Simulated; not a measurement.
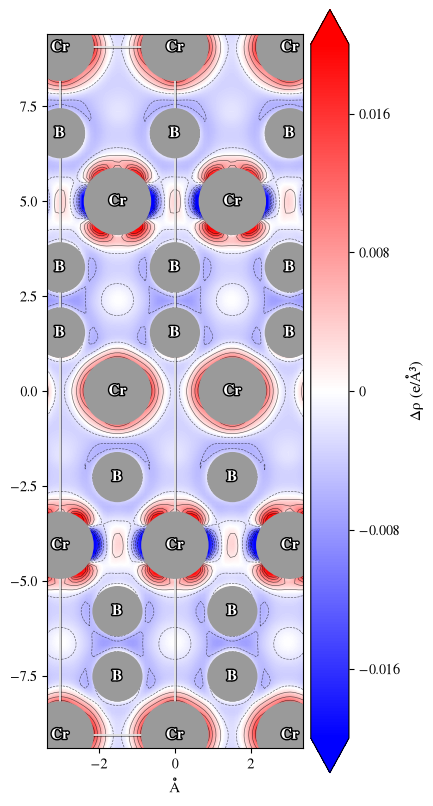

Cr2B3: difference of two self-consistent densities at the same geometry, ρ(LDA) − ρ(PBE), on the (001) plane of the conventional cell. Grey discs cover the cores, where the PAW densities can't be compared. Cores are masked to 0.9 Å (Cr) and 0.7 Å (B).

Space group Cmcm; spin-polarised.

Both runs: unnamed code, scalar-relativistic, plane waves and PAW, same cutoff, k-points and PAW files (made with PBE).

### What differs between the two levels of theory?

Against PBE, and outside the masked cores, the largest gain lies at the edge of the masked core of Cr, and the largest loss lies at the edge of the masked core of Cr. Bader charges are Cr +0.80 to +1.03 and B −0.71 to −0.51 e with PBE and Cr +0.71 to +0.92 and B −0.62 to −0.46 e with LDA. Among metals such charges hang on how the charge between the atoms is shared out. At this volume the pressure is −7 GPa with PBE and −22 GPa with LDA. The integrated |spin density| goes from 2.0 to 0.0 μB in the cell of the calculation, and part of the map comes from this change.

Run times: 14 min (LDA) and 12 min (base cell), on 2 threads of Arm Neoverse N1, with other jobs on the host.
